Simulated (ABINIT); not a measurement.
# TlBr: band-structure run (part 1 of 3)

System: TlBr (Pm-3m, 2 atoms in the cell).
Method: Kohn-Sham DFT of a periodic cell, PW91, JTH PAW PBE v2.0, no spin polarisation (ABINIT 10.8.3).

The structure derives from an entry of the Crystallography Open Database.

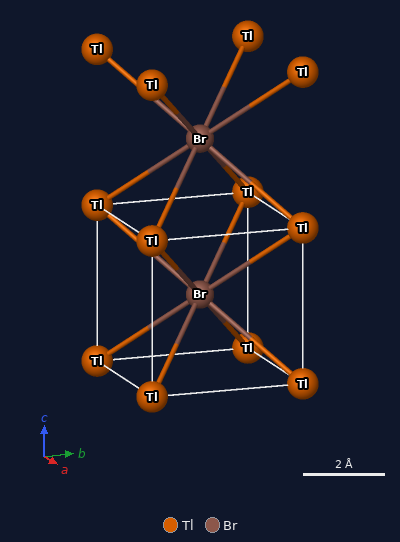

**Figure 1.** The structure as given in the input (ball-and-stick view of the cell of the calculation, repeated 1 × 1 × 2, seen slightly off an axis). Near neighbours in the crystal (not all of them lie inside the picture): Tl has 8 Br at 3.45 Å; Br has 8 Tl at 3.45 Å.

### Input file
```
# Datasets: ground state, then fixed potential
ndtset 2

# Pseudopotentials
pp_dirpath "./"
pseudos "Tl.GGA_PBE-JTH.xml, Br.GGA_PBE-JTH.xml"

# Structure
acell 3*1.0 Angstrom
rprim
     3.9800000000     0.0000000000     0.0000000000
     0.0000000000     3.9800000000     0.0000000000
     0.0000000000     0.0000000000     3.9800000000
ntypat 2
znucl 81 35
natom 2
typat 1 2
xcart
     0.0000000000     0.0000000000     0.0000000000
     1.9900000000     1.9900000000     1.9900000000 Angstrom

# Plane-wave basis
ecut 17.0
pawecutdg 34.0

# Exchange and correlation
ixc -109134

# Bands and occupations
occopt 3
tsmear 0.05 eV

# SCF cycle
nstep 100

# Output
iomode 3
prtwf 0
prteig 0
prtebands 0
prtden1 1
prtvha1 1
prtvclmb1 1
prtpot1 1

# Dataset 1
kptopt1 1
ngkpt1 7 7 7
nshiftk1 1
shiftk1 0.0 0.0 0.0
nband1 14
tolvrs1 1.0e-9

# Dataset 2: bands along G-X-M-G-R-X
iscf2 -2
getden2 1
nband2 18
nbdbuf2 2
tolwfr2 1.0e-12
kptopt2 -5
ndivsm2 6
prteig2 1
prtvol2 -3
kptbounds2
     0.0000000000     0.0000000000     0.0000000000
     0.0000000000     0.5000000000     0.0000000000
     0.5000000000     0.5000000000     0.0000000000
     0.0000000000     0.0000000000     0.0000000000
     0.5000000000     0.5000000000     0.5000000000
     0.0000000000     0.5000000000     0.0000000000
```

Machine: 1 thread of Arm Neoverse V1, 24 GiB of memory available, shared host.

Launched with:
```bash
abinit run.abi > log 2>&1
```

### Log
```
.Version 10.8.3 of ABINIT
 DATASET    1 : space group Pm -3 m (#221); Bravais cP (primitive cubic)
================================================================================
 Values of the parameters that define the memory need for DATASET  1.
     intxc =       0    ionmov =       0      iscf =      17    lmnmax =      18
     lnmax =       6     mgfft =      30  mpssoang =       3    mqgrid =    3001
     natom =       2  nloc_mem =       2    nspden =       1   nspinor =       1
    nsppol =       1      nsym =      48    n1xccc =       1    ntypat =       2
    occopt =       3   xclevel =       2
       mpw =        1439          nfft =       27000          nkpt =          20
 PAW method is used; the additional fine FFT grid is defined by:
   mgfftf=        40    nfftf =     64000
================================================================================
================================================================================

 DATASET    2 : space group Pm -3 m (#221); Bravais cP (primitive cubic)
================================================================================
 Values of the parameters that define the memory need for DATASET  2.
     intxc =       0    ionmov =       0      iscf =      -2    lmnmax =      18
     lnmax =       6     mgfft =      30  mpssoang =       3    mqgrid =    3001
     natom =       2  nloc_mem =       2    nspden =       1   nspinor =       1
    nsppol =       1      nsym =      48    n1xccc =       1    ntypat =       2
    occopt =       3   xclevel =       2
       mpw =        1444          nfft =       27000          nkpt =          39
 PAW method is used; the additional fine FFT grid is defined by:
   mgfftf=        40    nfftf =     64000
================================================================================
================================================================================

--------------------------------------------------------------------------------
------------- Echo of variables that govern the present computation ------------
--------------------------------------------------------------------------------
 -outvars: echo values of preprocessed input variables --------
            acell      1.8897261259E+00  1.8897261259E+00  1.8897261259E+00 Bohr
              amu      2.04383300E+02  7.99040000E+01
             ecut      1.70000000E+01 Hartree
           getden1          0
           getden2          1
             iscf1         17
             iscf2         -2
              ixc     -109134
           jdtset        1    2
           kptopt1          1
           kptopt2         -5
         kptrlatt        7    0    0      0    7    0      0    0    7
          kptrlen1     5.26477699E+01
          kptrlen2     3.00000000E+01
            natom           2
            nband1         14
            nband2         18
           nbdbuf1          0
           nbdbuf2          2
           ndtset           2
           ndivsm1          0
           ndivsm2          6
            ngfft          30      30      30
          ngfftdg          40      40      40
             nkpt1         20
             nkpt2         39
            nstep         100
             nsym          48
           ntypat           2
           occopt           3
        pawecutdg      3.40000000E+01 Hartree
         pawxcdev           0
        prtebands           0
           prteig1          0
           prteig2          1
           prtpot1          1
           prtpot2          0
         prtvclmb1          1
         prtvclmb2          0
           prtvha1          1
           prtvha2          0
           prtvol1          0
           prtvol2         -3
            prtwf           0
            rprim      3.9800000000E+00  0.0000000000E+00  0.0000000000E+00
                       0.0000000000E+00  3.9800000000E+00  0.0000000000E+00
                       0.0000000000E+00  0.0000000000E+00  3.9800000000E+00
           shiftk1     0.00000000E+00  0.00000000E+00  0.00000000E+00
           shiftk2     5.00000000E-01  5.00000000E-01  5.00000000E-01
          spgroup         221
           tolvrs1     1.00000000E-09
           tolvrs2     0.00000000E+00
           tolwfr1     0.00000000E+00
           tolwfr2     1.00000000E-12
           tsmear      1.83746611E-03 Hartree
            typat      1  2
           useylm           1
           xangst      0.0000000000E+00  0.0000000000E+00  0.0000000000E+00
                       1.9900000000E+00  1.9900000000E+00  1.9900000000E+00
            xcart      0.0000000000E+00  0.0000000000E+00  0.0000000000E+00
                       3.7605549906E+00  3.7605549906E+00  3.7605549906E+00
             xred      0.0000000000E+00  0.0000000000E+00  0.0000000000E+00
                       5.0000000000E-01  5.0000000000E-01  5.0000000000E-01
            znucl       81.00000   35.00000

================================================================================

 chkinp: Checking input parameters for consistency, jdtset=   1.

 chkinp: Checking input parameters for consistency, jdtset=   2.

================================================================================
== DATASET  1 ==================================================================

--- !DatasetInfo
iteration_state: {dtset: 1, }
dimensions: {natom: 2, nkpt: 20, mband: 14, nsppol: 1, nspinor: 1, nspden: 1, mpw: 1439, }
cutoff_energies: {ecut:  17.0, pawecutdg:  34.0, }
electrons: {nelect:   2.00000000E+01, charge:   0.00000000E+00, occopt:   3.00000000E+00, tsmear:   1.83746611E-03, }
meta: {optdriver: 0, ionmov: 0, optcell: 0, iscf: 17, paral_kgb: 0, }
...

 Real(R)+Recip(G) space primitive vectors, cartesian coordinates (Bohr,Bohr^-1):
 R(1)=  7.5211100  0.0000000  0.0000000  G(1)=  0.1329591  0.0000000  0.0000000
 R(2)=  0.0000000  7.5211100  0.0000000  G(2)=  0.0000000  0.1329591  0.0000000
 R(3)=  0.0000000  0.0000000  7.5211100  G(3)=  0.0000000  0.0000000  0.1329591
 Unit cell volume ucvol=  4.2544735E+02 bohr^3
 Angles (23,13,12)=  9.00000000E+01  9.00000000E+01  9.00000000E+01 degrees

 Coarse grid specifications (used for wave-functions):

 getcut: wavevector=  0.0000  0.0000  0.0000  ngfft=  30  30  30
         ecut(hartree)=     17.000   => boxcut(ratio)=   2.14907

 Fine grid specifications (used for densities):

 getcut: wavevector=  0.0000  0.0000  0.0000  ngfft=  40  40  40
         ecut(hartree)=     34.000   => boxcut(ratio)=   2.02616

--- Pseudopotential description ------------------------------------------------
- pspini: atom type   1  psp file is ./Tl.GGA_PBE-JTH.xml
 Pseudopotential format is: paw10
 basis_size (lnmax)=  6 (lmn_size= 18), orbitals=   0   0   1   1   2   2
 Spheres core radius: rc_sph= 2.41559714
 Shapefunction is BESSEL type: shapef(r,l)=aa(1,l)*jl(q(1,l)*r)+aa(2,l)*jl(q(2,l)*r)
 Radius for shape functions =  2.01775809
 Compensation charge density is not taken into account in XC energy/potential

- pspini: atom type   2  psp file is ./Br.GGA_PBE-JTH.xml
 Pseudopotential format is: paw10
 basis_size (lnmax)=  4 (lmn_size=  8), orbitals=   0   0   1   1
 Spheres core radius: rc_sph= 2.20918964
 Shapefunction is BESSEL type: shapef(r,l)=aa(1,l)*jl(q(1,l)*r)+aa(2,l)*jl(q(2,l)*r)
 Radius for shape functions =  2.00422552
 Compensation charge density is not taken into account in XC energy/potential

   1.05248390E+03                                ecore*ucvol(ha*bohr**3)
--------------------------------------------------------------------------------

================================================================================

--- !BeginCycle
iteration_state: {dtset: 1, }
solver: {iscf: 17, nstep: 100, nline: 4, wfoptalg: 10, }
tolerances: {tolvrs: 1.00E-09, }
...

     iter   Etot(hartree)      deltaE(h)  residm     nres2
 ETOT  1  -64.566481716797    -6.457E+01 1.170E+00 8.989E-01
 ETOT  2  -64.987599998950    -4.211E-01 8.984E-02 9.130E-01
 ETOT  3  -64.980159469822     7.441E-03 1.900E-02 2.274E-01
 ETOT  4  -64.978203580916     1.956E-03 8.442E-04 2.584E-02
 ETOT  5  -64.978220977883    -1.740E-05 5.898E-04 1.245E-03
 ETOT  6  -64.978259226010    -3.825E-05 2.858E-04 1.849E-04
 ETOT  7  -64.978261157772    -1.932E-06 8.730E-05 9.474E-06
 ETOT  8  -64.978261682051    -5.243E-07 1.704E-04 5.125E-07
 ETOT  9  -64.978261764018    -8.197E-08 2.934E-05 1.973E-07
 ETOT 10  -64.978261769624    -5.605E-09 4.057E-05 6.405E-09
 ETOT 11  -64.978261770190    -5.662E-10 8.542E-06 1.947E-09
 ETOT 12  -64.978261770236    -4.620E-11 1.407E-05 2.720E-10

 At SCF step   12       nres2   =  2.72E-10 < tolvrs=  1.00E-09 =>converged.

 Cartesian components of stress tensor (hartree/bohr^3)
  sigma(1 1)=  6.59273999E-06  sigma(3 2)=  0.00000000E+00
  sigma(2 2)=  6.59273999E-06  sigma(3 1)=  0.00000000E+00
  sigma(3 3)=  6.59273999E-06  sigma(2 1)=  0.00000000E+00

--- !ResultsGS
iteration_state: {dtset: 1, }
comment   : Summary of ground state results
lattice_vectors:
- [  7.5211100,   0.0000000,   0.0000000, ]
- [  0.0000000,   7.5211100,   0.0000000, ]
- [  0.0000000,   0.0000000,   7.5211100, ]
lattice_lengths: [   7.52111,    7.52111,    7.52111, ]
lattice_angles: [ 90.000,  90.000,  90.000, ] # degrees, (23, 13, 12)
lattice_volume:   4.2544735E+02
convergence: {deltae: -4.620E-11, res2:  2.720E-10, residm:  1.407E-05, diffor: null, }
etotal    :  -6.49782618E+01
entropy   :   0.00000000E+00
fermie    :   8.78275932E-02
cartesian_stress_tensor: # hartree/bohr^3
- [  6.59273999E-06,   0.00000000E+00,   0.00000000E+00, ]
- [  0.00000000E+00,   6.59273999E-06,   0.00000000E+00, ]
- [  0.00000000E+00,   0.00000000E+00,   6.59273999E-06, ]
pressure_GPa:  -1.9397E-01
xred      :
- [  0.0000E+00,   0.0000E+00,   0.0000E+00, Tl]
- [  5.0000E-01,   5.0000E-01,   5.0000E-01, Br]
cartesian_forces: # hartree/bohr
- [ -0.00000000E+00,  -0.00000000E+00,  -0.00000000E+00, ]
- [ -0.00000000E+00,  -0.00000000E+00,  -0.00000000E+00, ]
force_length_stats: {min:   0.00000000E+00, max:   0.00000000E+00, mean:   0.00000000E+00, }
...

 Integrated electronic density in atomic spheres:
 ------------------------------------------------
 Atom  Sphere_radius  Integrated_density
    1        2.41560         10.68088782
    2        2.20919          4.94393350

================================================================================

 ----iterations are completed or convergence reached----

 Mean square residual over all n,k,spin=   84.645E-09; max=  14.068E-06
 reduced coordinates (array xred) for    2 atoms
       0.000000000000      0.000000000000      0.000000000000
       0.500000000000      0.500000000000      0.500000000000
 rms dE/dt=  0.0000E+00; max dE/dt=  0.0000E+00; dE/dt below (all hartree)
    1       0.000000000000      0.000000000000      0.000000000000
    2       0.000000000000      0.000000000000      0.000000000000

 cartesian coordinates (angstrom) at end:
    1      0.00000000000000     0.00000000000000     0.00000000000000
    2      1.99000000000000     1.99000000000000     1.99000000000000

 cartesian forces (hartree/bohr) at end:
    1     -0.00000000000000    -0.00000000000000    -0.00000000000000
    2     -0.00000000000000    -0.00000000000000    -0.00000000000000
 frms,max,avg= 0.0000000E+00 0.0000000E+00   0.000E+00  0.000E+00  0.000E+00 h/b

 cartesian forces (eV/Angstrom) at end:
    1     -0.00000000000000    -0.00000000000000    -0.00000000000000
    2     -0.00000000000000    -0.00000000000000    -0.00000000000000
 frms,max,avg= 0.0000000E+00 0.0000000E+00   0.000E+00  0.000E+00  0.000E+00 e/A
 length scales=  1.889726125908  1.889726125908  1.889726125908 bohr
              =  1.000000000000  1.000000000000  1.000000000000 angstroms
 Fermi (or HOMO) energy (hartree) =   0.08783   Average Vxc (hartree)=  -0.32331
 Eigenvalues (hartree) for nkpt=  20  k points:
 kpt#   1, nband= 14, wtk=  0.00292, kpt=  0.0000  0.0000  0.0000 (reduced coord)
  -0.45357   -0.31945   -0.31945   -0.31301   -0.31301   -0.31301   -0.12057    0.00401
   0.00401    0.00401    0.31053    0.31055    0.31617    0.31617
      occupation numbers for kpt#   1
   2.00000    2.00000    2.00000    2.00000    2.00000    2.00000    2.00000    2.00000
   2.00000    2.00000    0.00000    0.00000    0.00000    0.00000
 prteigrs : prtvol=0 or 1, do not print more k-points.

--- !EnergyTerms
iteration_state     : {dtset: 1, }
comment             : Components of total free energy in Hartree
kinetic             :  9.91688573824672E+00
hartree             :  1.86966465360826E+01
xc                  : -8.62715704879081E+00
Ewald energy        : -5.08224982078209E+01
psp_core            :  2.47382880392111E+00
local_psp           : -5.89238062600368E+01
PAW spherical_terms :  2.23078338504533E+01
internal            : -6.49782665879448E+01
'-kT*entropy'       : -4.33156313943151E-13
total_energy        : -6.49782665879452E+01
total_energy_eV     : -1.76814870971890E+03
...

--- !EnergyTermsDC
iteration_state     : {dtset: 1, }
comment             : '"Double-counting" decomposition of free energy'
band_energy         : -4.27950532795255E+00
Ewald energy        : -5.08224982078209E+01
psp_core            :  2.47382880392111E+00
xc_dc               : -2.03986980260073E+01
PAW spherical_terms :  8.04861098762386E+00
internal            : -6.49782617702357E+01
'-kT*entropy'       : -4.33156313943151E-13
total_energy_dc     : -6.49782617702361E+01
total_energy_dc_eV  : -1.76814857862236E+03
...

--- !EnergyTermsWithPAWCore
iteration_state     : {dtset: 1, }
comment             : 'Components of total free energy, including PAW core contributions'
Total energy        : -2.28549439337277E+04
Total energy DC     : -2.28549439289100E+04
Total energy (eV)   : -6.21914707010905E+05
Total energy DC (eV): -6.21914706879809E+05
...

 Cartesian components of stress tensor (hartree/bohr^3)
  sigma(1 1)=  6.59273999E-06  sigma(3 2)=  0.00000000E+00
  sigma(2 2)=  6.59273999E-06  sigma(3 1)=  0.00000000E+00
  sigma(3 3)=  6.59273999E-06  sigma(2 1)=  0.00000000E+00

-Cartesian components of stress tensor (GPa)         [Pressure= -1.9397E-01 GPa]
- sigma(1 1)=  1.93965107E-01  sigma(3 2)=  0.00000000E+00
- sigma(2 2)=  1.93965107E-01  sigma(3 1)=  0.00000000E+00
- sigma(3 3)=  1.93965107E-01  sigma(2 1)=  0.00000000E+00

================================================================================
== DATASET  2 ==================================================================

--- !DatasetInfo
iteration_state: {dtset: 2, }
dimensions: {natom: 2, nkpt: 39, mband: 18, nsppol: 1, nspinor: 1, nspden: 1, mpw: 1444, }
cutoff_energies: {ecut:  17.0, pawecutdg:  34.0, }
electrons: {nelect:   2.00000000E+01, charge:   0.00000000E+00, occopt:   3.00000000E+00, tsmear:   1.83746611E-03, }
meta: {optdriver: 0, ionmov: 0, optcell: 0, iscf: -2, paral_kgb: 0, }
...

 mkfilename : getden/=0, take file _DEN from output of DATASET   1.
```

Run time: the PW91 band structure behind this (2 atoms in its input) needed 44 s on one thread of Arm Neoverse V1. The machine was shared with other jobs, which can slow a run.
